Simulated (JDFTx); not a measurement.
**GaP: geometry relaxation (part 2 of 2)**

Continued. System: GaP (P6₃mc, 4 atoms in the cell). Method: Kohn-Sham DFT of a periodic cell, RPBE, PseudoDojo-SR-PBE-0.5-standard, no spin polarisation (JDFTx 1.7.0 (patched build)); cutoff 1088.45 eV, 6×6×3 k-mesh, fermi-dirac of 0.05 eV. The structure derives from a Materials Project entry.

Geometry of the input (Å; fractional positions):
```
3.8417  0.0000  0.0000
-1.9209  3.3270  0.0000
0.0000  0.0000  6.3329
Ga 0.3333  0.6667  0.0001
Ga 0.6667  0.3333  0.5001
P  0.3333  0.6667  0.3739
P  0.6667  0.3333  0.8739
```

The program's output, continued:
```
-------- Electronic minimization -----------
Will mix electronic density at each iteration.
	FillingsUpdate:  mu: +0.307637337  nElectrons: 36.000000
	FillingsUpdate:  mu: +0.285459174  nElectrons: 36.000000
SCF: Cycle:  0   F: -147.509459559710137   dF: -3.641e-03   |Residual|: 7.971e-03   |deigs|: 1.242e-03
	FillingsUpdate:  mu: +0.285855683  nElectrons: 36.000000
SCF: Cycle:  1   F: -147.509491389762530   dF: -3.183e-05   |Residual|: 3.273e-03   |deigs|: 1.604e-03
	FillingsUpdate:  mu: +0.286224482  nElectrons: 36.000000
SCF: Cycle:  2   F: -147.509502233308609   dF: -1.084e-05   |Residual|: 1.274e-03   |deigs|: 1.170e-03
	FillingsUpdate:  mu: +0.286298782  nElectrons: 36.000000
SCF: Cycle:  3   F: -147.509503863752087   dF: -1.630e-06   |Residual|: 4.317e-04   |deigs|: 1.839e-04
	FillingsUpdate:  mu: +0.286379669  nElectrons: 36.000000
SCF: Cycle:  4   F: -147.509504325534380   dF: -4.618e-07   |Residual|: 3.024e-04   |deigs|: 9.608e-05
	FillingsUpdate:  mu: +0.286381187  nElectrons: 36.000000
SCF: Cycle:  5   F: -147.509504474095166   dF: -1.486e-07   |Residual|: 1.733e-04   |deigs|: 7.391e-05
	FillingsUpdate:  mu: +0.286391595  nElectrons: 36.000000
SCF: Cycle:  6   F: -147.509504525094400   dF: -5.100e-08   |Residual|: 2.910e-05   |deigs|: 3.249e-05
	FillingsUpdate:  mu: +0.286397075  nElectrons: 36.000000
SCF: Cycle:  7   F: -147.509504540262128   dF: -1.517e-08   |Residual|: 2.398e-05   |deigs|: 9.727e-06
	FillingsUpdate:  mu: +0.286397035  nElectrons: 36.000000
SCF: Cycle:  8   F: -147.509504545622235   dF: -5.360e-09   |Residual|: 8.208e-06   |deigs|: 8.599e-06
	FillingsUpdate:  mu: +0.286397254  nElectrons: 36.000000
SCF: Cycle:  9   F: -147.509504547473199   dF: -1.851e-09   |Residual|: 3.402e-06   |deigs|: 2.255e-06
	FillingsUpdate:  mu: +0.286397198  nElectrons: 36.000000
SCF: Cycle: 10   F: -147.509504548192467   dF: -7.193e-10   |Residual|: 2.757e-06   |deigs|: 1.957e-06
	FillingsUpdate:  mu: +0.286396941  nElectrons: 36.000000
SCF: Cycle: 11   F: -147.509504548490725   dF: -2.983e-10   |Residual|: 1.540e-06   |deigs|: 2.252e-06
SCF: Converged (|Delta E|<1.000000e-09 for 2 iters).

Setting wave functions to eigenvectors of Hamiltonian
# Lattice vectors:
R =
[       7.3907     -3.69535            0  ]
[   1.0509e-12      6.40053            0  ]
[            0            0      12.1775  ]
unit cell volume = 576.049

# Strain tensor in Cartesian coordinates:
[    0.0180309  1.44843e-13            0  ]
[  1.44756e-13    0.0180309            0  ]
[            0            0    0.0175457  ]

# Stress tensor in Cartesian coordinates [Eh/a0^3]:
[ -1.12022e-05            0            0  ]
[            0 -1.12022e-05            0  ]
[            0            0 -7.64015e-06  ]

# Ionic positions in cartesian coordinates:
ion Ga  -0.000000000016360   4.267021054094063   0.000503753063990 1
ion Ga   3.695348631269905   2.133510527022107   6.089247075315201 1
ion P  -0.000000000016360   4.267021054094063   4.553876251929445 1
ion P   3.695348631269905   2.133510527022107  10.642619574180655 1

# Forces in Cartesian coordinates:
force Ga  -0.000000000000000  -0.000000000000000  -0.000213972267902 1
force Ga   0.000000000000000   0.000000000000000  -0.000213972267902 1
force P  -0.000000000000000   0.000000000000000   0.000216485154122 1
force P  -0.000000000000000  -0.000000000000000   0.000216485154122 1

# Energy components:
   Eewald =      -94.6986589006126991
       EH =       53.3568514378038401
     Eloc =     -135.5889887130064722
      Enl =      -74.7798037248180236
      Exc =      -46.1618541678073413
 Exc_core =       19.4812154611790120
       KE =      130.8817340608080428
-------------------------------------
     Etot =     -147.5095045464535986
       TS =        0.0000000020371310
-------------------------------------
        F =     -147.5095045484907246

LatticeMinimize: Iter:   2  F: -147.509504548490725  |grad|_K:  1.312e-03  alpha:  1.000e+00  linmin: -9.882e-01

#--- Lowdin population analysis ---
# oxidation-state Ga +0.175 +0.175
# oxidation-state P -0.129 -0.129

-------- Electronic minimization -----------
Will mix electronic density at each iteration.
	FillingsUpdate:  mu: +0.286396941  nElectrons: 36.000000
	FillingsUpdate:  mu: +0.284030296  nElectrons: 36.000000
SCF: Cycle:  0   F: -147.509515506689183   dF: -3.924e-05   |Residual|: 8.413e-04   |deigs|: 1.639e-05
	FillingsUpdate:  mu: +0.284091582  nElectrons: 36.000000
SCF: Cycle:  1   F: -147.509516254562584   dF: -7.479e-07   |Residual|: 4.072e-04   |deigs|: 1.309e-04
	FillingsUpdate:  mu: +0.284137599  nElectrons: 36.000000
SCF: Cycle:  2   F: -147.509516438658778   dF: -1.841e-07   |Residual|: 1.120e-04   |deigs|: 1.088e-04
	FillingsUpdate:  mu: +0.284149214  nElectrons: 36.000000
SCF: Cycle:  3   F: -147.509516465447149   dF: -2.679e-08   |Residual|: 6.794e-05   |deigs|: 1.577e-05
	FillingsUpdate:  mu: +0.284154443  nElectrons: 36.000000
SCF: Cycle:  4   F: -147.509516472962730   dF: -7.516e-09   |Residual|: 2.690e-05   |deigs|: 4.612e-06
	FillingsUpdate:  mu: +0.284157410  nElectrons: 36.000000
SCF: Cycle:  5   F: -147.509516475838694   dF: -2.876e-09   |Residual|: 1.471e-05   |deigs|: 3.730e-06
	FillingsUpdate:  mu: +0.284157598  nElectrons: 36.000000
SCF: Cycle:  6   F: -147.509516476839053   dF: -1.000e-09   |Residual|: 4.710e-06   |deigs|: 3.019e-06
	FillingsUpdate:  mu: +0.284158225  nElectrons: 36.000000
SCF: Cycle:  7   F: -147.509516477205381   dF: -3.663e-10   |Residual|: 3.286e-06   |deigs|: 9.289e-07
	FillingsUpdate:  mu: +0.284158133  nElectrons: 36.000000
SCF: Cycle:  8   F: -147.509516477360620   dF: -1.552e-10   |Residual|: 1.281e-06   |deigs|: 7.284e-07
SCF: Converged (|Delta E|<1.000000e-09 for 2 iters).

Setting wave functions to eigenvectors of Hamiltonian
# Lattice vectors:
R =
[      7.40128     -3.70064            0  ]
[  1.13957e-12       6.4097            0  ]
[            0            0      12.1894  ]
unit cell volume = 578.266

# Strain tensor in Cartesian coordinates:
[    0.0194885  1.57036e-13            0  ]
[   1.5697e-13    0.0194885            0  ]
[            0            0    0.0185431  ]

# Stress tensor in Cartesian coordinates [Eh/a0^3]:
[ -2.20572e-06            0            0  ]
[            0 -2.20572e-06            0  ]
[            0            0    3.171e-06  ]

# Ionic positions in cartesian coordinates:
ion Ga  -0.000000000016333   4.273130625874043  -0.002665621653743 1
ion Ga   3.700639675637356   2.136565312912105   6.092046005064220 1
ion P  -0.000000000016333   4.273130625874043   4.561509918388260 1
ion P   3.700639675637356   2.136565312912105  10.656221545106224 1

# Forces in Cartesian coordinates:
force Ga   0.000000000000000   0.000000000000000   0.000263488904126 1
force Ga   0.000000000000000  -0.000000000000000   0.000263488904126 1
force P   0.000000000000000  -0.000000000000000  -0.000277853370269 1
force P   0.000000000000000   0.000000000000000  -0.000277853370269 1

# Energy components:
   Eewald =      -94.5760849671464712
       EH =       53.4256647236938207
     Eloc =     -135.7749747981935684
      Enl =      -74.7845870955098917
      Exc =      -46.1584309779375772
 Exc_core =       19.4812151457300793
       KE =      130.8776814943588818
-------------------------------------
     Etot =     -147.5095164750047445
       TS =        0.0000000023558805
-------------------------------------
        F =     -147.5095164773606200

LatticeMinimize: Iter:   3  F: -147.509516477360620  |grad|_K:  6.261e-04  alpha:  1.000e+00  linmin:  8.906e-02

#--- Lowdin population analysis ---
# oxidation-state Ga +0.176 +0.176
# oxidation-state P -0.130 -0.130

-------- Electronic minimization -----------
Will mix electronic density at each iteration.
	FillingsUpdate:  mu: +0.284158133  nElectrons: 36.000000
	FillingsUpdate:  mu: +0.283989503  nElectrons: 36.000000
SCF: Cycle:  0   F: -147.509516204258347   dF: -4.962e-06   |Residual|: 5.477e-04   |deigs|: 2.052e-06
	FillingsUpdate:  mu: +0.283968934  nElectrons: 36.000000
SCF: Cycle:  1   F: -147.509516886338844   dF: -6.821e-07   |Residual|: 2.657e-04   |deigs|: 1.835e-05
	FillingsUpdate:  mu: +0.283955008  nElectrons: 36.000000
[... 5 further cycles ...]
SCF: Cycle:  7   F: -147.509517095185743   dF: -4.481e-10   |Residual|: 1.290e-06   |deigs|: 4.152e-07
	FillingsUpdate:  mu: +0.283956189  nElectrons: 36.000000
SCF: Cycle:  8   F: -147.509517095395012   dF: -2.093e-10   |Residual|: 4.103e-07   |deigs|: 7.703e-07
SCF: Converged (|Delta E|<1.000000e-09 for 2 iters).

Setting wave functions to eigenvectors of Hamiltonian
# Lattice vectors:
R =
[      7.40395     -3.70197            0  ]
[  1.16203e-12      6.41201            0  ]
[            0            0      12.1873  ]
unit cell volume = 578.58

# Strain tensor in Cartesian coordinates:
[    0.0198561  1.60116e-13            0  ]
[  1.60063e-13    0.0198561            0  ]
[            0            0    0.0183616  ]

# Stress tensor in Cartesian coordinates [Eh/a0^3]:
[  1.33826e-06            0            0  ]
[            0  1.33826e-06            0  ]
[            0            0  5.04729e-07  ]

# Ionic positions in cartesian coordinates:
ion Ga  -0.000000000016326   4.274671245290193  -0.000385492486826 1
ion Ga   3.701973891189240   2.137335622620181   6.093240140760940 1
ion P  -0.000000000016326   4.274671245290193   4.558417466105644 1
ion P   3.701973891189240   2.137335622620181  10.652043099353410 1

# Forces in Cartesian coordinates:
force Ga  -0.000000000000000  -0.000000000000000  -0.000220941238747 1
force Ga   0.000000000000000  -0.000000000000000  -0.000220941238747 1
force P   0.000000000000000  -0.000000000000000   0.000209492706923 1
force P   0.000000000000000  -0.000000000000000   0.000209492706923 1

# Energy components:
   Eewald =      -94.5595652865848706
       EH =       53.4346521837171551
     Eloc =     -135.7996671338875387
      Enl =      -74.7853035582538013
      Exc =      -46.1579193007637087
 Exc_core =       19.4812151099904440
       KE =      130.8770708928294653
-------------------------------------
     Etot =     -147.5095170929528194
       TS =        0.0000000024422063
-------------------------------------
        F =     -147.5095170953950117

LatticeMinimize: Iter:   4  F: -147.509517095395012  |grad|_K:  4.522e-04  alpha:  1.000e+00  linmin:  4.435e-01

#--- Lowdin population analysis ---
# oxidation-state Ga +0.176 +0.176
# oxidation-state P -0.130 -0.130

-------- Electronic minimization -----------
Will mix electronic density at each iteration.
	FillingsUpdate:  mu: +0.283956189  nElectrons: 36.000000
	FillingsUpdate:  mu: +0.284001621  nElectrons: 36.000000
SCF: Cycle:  0   F: -147.509517541087547   dF: -5.189e-07   |Residual|: 1.710e-04   |deigs|: 6.218e-07
	FillingsUpdate:  mu: +0.284007688  nElectrons: 36.000000
SCF: Cycle:  1   F: -147.509517609682433   dF: -6.859e-08   |Residual|: 8.062e-05   |deigs|: 6.698e-06
	FillingsUpdate:  mu: +0.284011521  nElectrons: 36.000000
[... 2 further cycles ...]
SCF: Cycle:  4   F: -147.509517629753844   dF: -9.342e-10   |Residual|: 5.044e-06   |deigs|: 5.506e-07
	FillingsUpdate:  mu: +0.284011087  nElectrons: 36.000000
SCF: Cycle:  5   F: -147.509517630066597   dF: -3.128e-10   |Residual|: 1.227e-06   |deigs|: 3.071e-07
SCF: Converged (|Delta E|<1.000000e-09 for 2 iters).

Setting wave functions to eigenvectors of Hamiltonian
# Lattice vectors:
R =
[       7.4033     -3.70165            0  ]
[  1.15655e-12      6.41144            0  ]
[            0            0      12.1869  ]
unit cell volume = 578.462

# Strain tensor in Cartesian coordinates:
[    0.0197666  1.59436e-13            0  ]
[  1.59309e-13    0.0197666            0  ]
[            0            0    0.0183338  ]

# Stress tensor in Cartesian coordinates [Eh/a0^3]:
[  3.09422e-07            0            0  ]
[            0  3.09422e-07            0  ]
[            0            0  9.37795e-07  ]

# Ionic positions in cartesian coordinates:
ion Ga  -0.000000000016328   4.274296243811787  -0.001194863872207 1
ion Ga   3.701649130382500   2.137148121880978   6.092264113950473 1
ion P  -0.000000000016328   4.274296243811787   4.559102179233062 1
ion P   3.701649130382500   2.137148121880978  10.652561157055743 1

# Forces in Cartesian coordinates:
force Ga   0.000000000000000   0.000000000000000  -0.000053616670519 1
force Ga   0.000000000000000  -0.000000000000000  -0.000053616670519 1
force P  -0.000000000000000   0.000000000000000   0.000053719828519 1
force P   0.000000000000000  -0.000000000000000   0.000053719828519 1

# Energy components:
   Eewald =      -94.5657004495666627
       EH =       53.4313367398201819
     Eloc =     -135.7905191933541857
      Enl =      -74.7850313698629350
      Exc =      -46.1581106791822577
 Exc_core =       19.4812151169664212
       KE =      130.8772922075462759
-------------------------------------
     Etot =     -147.5095176276331301
       TS =        0.0000000024334627
-------------------------------------
        F =     -147.5095176300665969

LatticeMinimize: Iter:   5  F: -147.509517630066597  |grad|_K:  1.299e-04  alpha:  1.000e+00  linmin: -2.228e-01
LatticeMinimize: Converged (|Delta F|<1.000000e-06 for 2 iters).

#--- Lowdin population analysis ---
# oxidation-state Ga +0.176 +0.176
# oxidation-state P -0.130 -0.130

Dumping 'run.eigStats' ...
	eMin: -0.281012 at state 6 ( [ +0.000000 +0.500000 +0.000000 ] spin 0 )
	HOMO: +0.258956 at state 0 ( [ +0.000000 +0.000000 +0.000000 ] spin 0 )
	mu  : +0.284011
	LUMO: +0.307819 at state 0 ( [ +0.000000 +0.000000 +0.000000 ] spin 0 )
	eMax: +0.558932 at state 7 ( [ +0.000000 +0.500000 +0.333333 ] spin 0 )
	HOMO-LUMO gap: +0.048863
	Optical gap  : +0.048863 at state 0 ( [ +0.000000 +0.000000 +0.000000 ] spin 0 )
Done!
```

Trajectory as extended XYZ (Å, eV, eV/Å), 6 frames, from step=0 to step=5:
```
4
Lattice="3.8417 0.0000 0.0000 -1.9209 3.3270 0.0000 0.0000 0.0000 6.3329" Properties=species:S:1:pos:R:3:forces:R:3 step=0 energy=-4013.87138
Ga    0.0000    2.2180    0.0003    0.0000   0.0000   0.0075
Ga    1.9209    1.1090    3.1668    0.0000   0.0000   0.0075
P     0.0000    2.2180    2.3682    0.0000   0.0000  -0.0079
P     1.9209    1.1090    5.5346    0.0000   0.0000  -0.0079
4
Lattice="3.8571 0.0000 0.0000 -1.9285 3.3403 0.0000 0.0000 0.0000 6.3575" Properties=species:S:1:pos:R:3:forces:R:3 step=1 energy=-4013.89665
Ga    0.0000    2.2269    0.0006    0.0000   0.0000  -0.0017
Ga    1.9285    1.1134    3.1793    0.0000   0.0000  -0.0017
P     0.0000    2.2269    2.3771    0.0000   0.0000   0.0019
P     1.9285    1.1134    5.5559    0.0000   0.0000   0.0019
4
Lattice="3.9110 0.0000 0.0000 -1.9555 3.3870 0.0000 0.0000 0.0000 6.4441" Properties=species:S:1:pos:R:3:forces:R:3 step=2 energy=-4013.93810
Ga    0.0000    2.2580    0.0003    0.0000   0.0000  -0.0110
Ga    1.9555    1.1290    3.2223    0.0000   0.0000  -0.0110
P     0.0000    2.2580    2.4098    0.0000   0.0000   0.0111
P     1.9555    1.1290    5.6318    0.0000   0.0000   0.0111
4
Lattice="3.9166 0.0000 0.0000 -1.9583 3.3919 0.0000 0.0000 0.0000 6.4504" Properties=species:S:1:pos:R:3:forces:R:3 step=3 energy=-4013.93843
Ga    0.0000    2.2612   -0.0014    0.0000   0.0000   0.0135
Ga    1.9583    1.1306    3.2238    0.0000   0.0000   0.0135
P     0.0000    2.2612    2.4138    0.0000   0.0000  -0.0143
P     1.9583    1.1306    5.6390    0.0000   0.0000  -0.0143
4
Lattice="3.9180 0.0000 0.0000 -1.9590 3.3931 0.0000 0.0000 0.0000 6.4492" Properties=species:S:1:pos:R:3:forces:R:3 step=4 energy=-4013.93844
Ga    0.0000    2.2621   -0.0002    0.0000   0.0000  -0.0114
Ga    1.9590    1.1310    3.2244    0.0000   0.0000  -0.0114
P     0.0000    2.2621    2.4122    0.0000   0.0000   0.0108
P     1.9590    1.1310    5.6368    0.0000   0.0000   0.0108
4
Lattice="3.9177 0.0000 0.0000 -1.9588 3.3928 0.0000 0.0000 0.0000 6.4490" Properties=species:S:1:pos:R:3:forces:R:3 step=5 energy=-4013.93846
Ga    0.0000    2.2619   -0.0006    0.0000   0.0000  -0.0028
Ga    1.9588    1.1309    3.2239    0.0000   0.0000  -0.0028
P     0.0000    2.2619    2.4126    0.0000   0.0000   0.0028
P     1.9588    1.1309    5.6371    0.0000   0.0000   0.0028
```

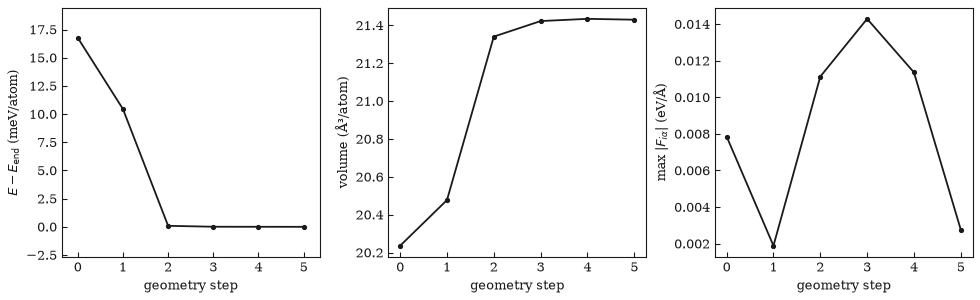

Progress of the relaxation, step by step (steps are counted from 0).

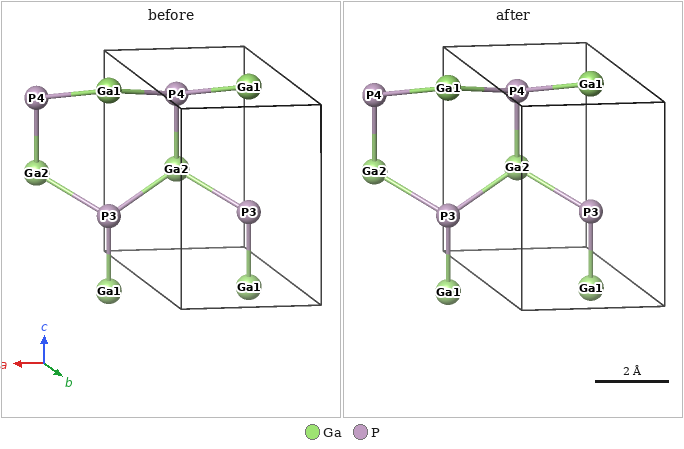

Before (left) and after (right) the relaxation, at one scale (ball-and-stick view of the cell of the calculation, repeated 2 × 1 × 1, seen at an oblique angle). The energy falls by 16.8 meV per atom in 5 geometry steps. Largest force component: 0.0079 eV/Å at the start, 0.0028 eV/Å at the end. No atom moves by more than 0.005 Å relative to the cell. The drawn cell changes as follows: a = b 3.842 → 3.918 Å (+2.0 %), c 6.333 → 6.449 Å (+1.8 %); the volume changes by +5.9 %. Among the contacts that change: Ga1–P4 2.357 → 2.403 Å, Ga1–P3 2.368 → 2.413 Å. The space group stays P6_3mc (No. 186). (Atoms are counted from 1 in the order of the input.)

Results in brief:

- outcome: converged
- space group (tolerance 0.01 Å): P6₃mc (186)
- electrons treated: 36
- free energy: −4013.9385 eV
- gap on the k-point mesh: 1.33 eV
- pressure: −0.02 GPa
- final volume: 85.72 Å³
- largest force (length of the vector) at the end: 0.003 eV/Å
- final cell: a = 3.918 Å, b = 3.918 Å, c = 6.449 Å, α = 90.00°, β = 90.00°, γ = 120.00°
- hardware: 1 thread of Intel Xeon @ 2.90GHz (Ice Lake), 64 GiB of memory available, shared host
